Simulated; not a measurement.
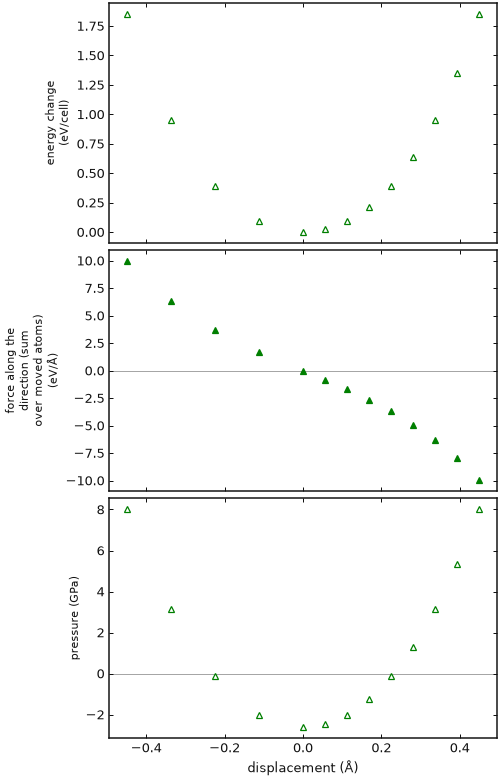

Figure. Energy change, force along the direction (sum over moved atoms) and pressure against displacement for Ir, space group Fm-3m (No. 225).

The points at displacement −0.3375, −0.1125, 0.225 and 0.45 follow from computed ones by symmetry.

The energy rises on both sides of the starting structure, which is therefore the lowest of these points. The energy change is 1.85 eV/cell at displacement −0.4500 Å and 1.85 eV/cell at 0.4500 Å; the lowest computed point is at displacement 0.0000 Å (0.00 eV/cell), and no other minimum shows. The force along the direction (sum over moved atoms) falls from 9.9 eV/Å at displacement −0.4500 Å to −9.9 eV/Å at 0.4500 Å, and changes sign near 0.00 Å. The pressure goes from 8.0 GPa at displacement −0.4500 Å to 8.0 GPa at 0.4500 Å, not monotonically, with a low of −2.6 GPa at 0.0000 Å, and changes sign near −0.23 Å and 0.23 Å. The harmonic force constant k (E = k x²/2 near the start) is 14.6 eV/Å².

Computed with an electronic-structure code: one atom of a crystal moved along a line, all else fixed, by plane-wave density functional theory with PAW datasets, free energies less that of the undisturbed cell, pressure positive in compression; scalar-relativistic. Level: PBEsol, no spin polarisation.

- wave cutoff: 420 eV
- k mesh: 12×12×12
- occupations: Gaussian
- smearing width: 0.15 eV
- k shift: (0, 0, 0) (mesh steps)
- start: as given
- moved atom: 1
- direction: (0.7071, −0.7071, 0) (Cartesian unit vector)

Starting cell:
```
CELL_PARAMETERS angstrom
-3.83940 3.83940 0.00000
-3.83940 0.00000 3.83940
0.00000 3.83940 3.83940
ATOMIC_POSITIONS crystal
Ir 0.00000 0.00000 0.00000
Ir 0.50000 0.00000 0.00000
Ir 0.00000 0.50000 0.00000
Ir 0.00000 0.00000 0.50000
Ir 0.50000 0.50000 0.00000
Ir 0.50000 0.00000 0.50000
Ir 0.00000 0.50000 0.50000
Ir 0.50000 0.50000 0.50000
```

Limits of the calculation: reference crystal is not relaxed.

Cost: 9 of the runs behind this (PBEsol single point; inputs of 8 atoms) needed 15 to 68 s of wall time each (median 64 s), on 2 threads of AMD EPYC 7R43 (Zen 3). Launch command: `dft run input.yaml --threads 2 --pin off --max-ram 5120MiB --backend cpu --events-out ev --progress --plain --runs-dir out`. The hosts were shared, so the times are rough. The program was a development build.
